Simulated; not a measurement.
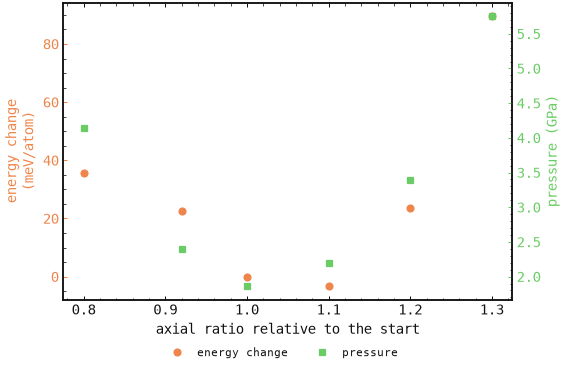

The figure shows the energy change and pressure against relative axial ratio for Ge, space group Cmcm (No. 63).

Starting cell:
```xyz
2
Lattice="1.4881 -2.5947 0.0000 1.4881 2.5947 0.0000 0.0000 0.0000 4.7276" Properties=species:S:1:pos:R:3 pbc="T T T"
Ge    1.4881   -0.8643    1.1819
Ge    1.4881    0.8643    3.5457
```

How it was computed, with an electronic-structure code: deformation of a crystal at fixed volume, lengths along the axis scaled against those across it, fractional coordinates fixed, by plane-wave density functional theory with PAW datasets, free energies less that of the undisturbed cell, pressure positive in compression; scalar-relativistic. Level: r2SCAN, no spin polarisation.

- wave cutoff: 500 eV
- k mesh: 20×20×12
- occupations: Gaussian
- smearing width: 0.15 eV
- k shift: (0, 0, 0) (mesh steps)
- start: as given
- path: axial
- axis direction: (0, 0, 1) (Cartesian unit vector)

The points at relative axial ratio 0.85, 0.96 and 1.05 are left out of the plot. What values does the calculation give there?

| axial ratio relative to the start | energy change (meV/atom) | pressure (GPa) |
| --- | --- | --- |
| 0.85 | 39.64 | 3.674 |
| 0.96 | 11.20 | 2.315 |
| 1.05 | −3.95 | 1.942 |

Limits of the calculation: reference crystal is not relaxed; the atomic fractions, and in a volume scan the shape, are frozen while scaling, which makes layered, chain and framework solids too stiff.

Timing: 9 of the runs behind this (r2SCAN single point; inputs of 2 atoms) needed 72 s to 1.9 min of wall time each (median 88 s), on one thread of Intel Xeon at 2.5 GHz (Skylake/Cascade Lake). Launch command: `dft run input.yaml --threads 1 --pin off --max-ram 2560MiB --backend cpu --events-out ev --progress --plain --runs-dir out`. The hosts were shared, so the times are rough. The program was a development build.
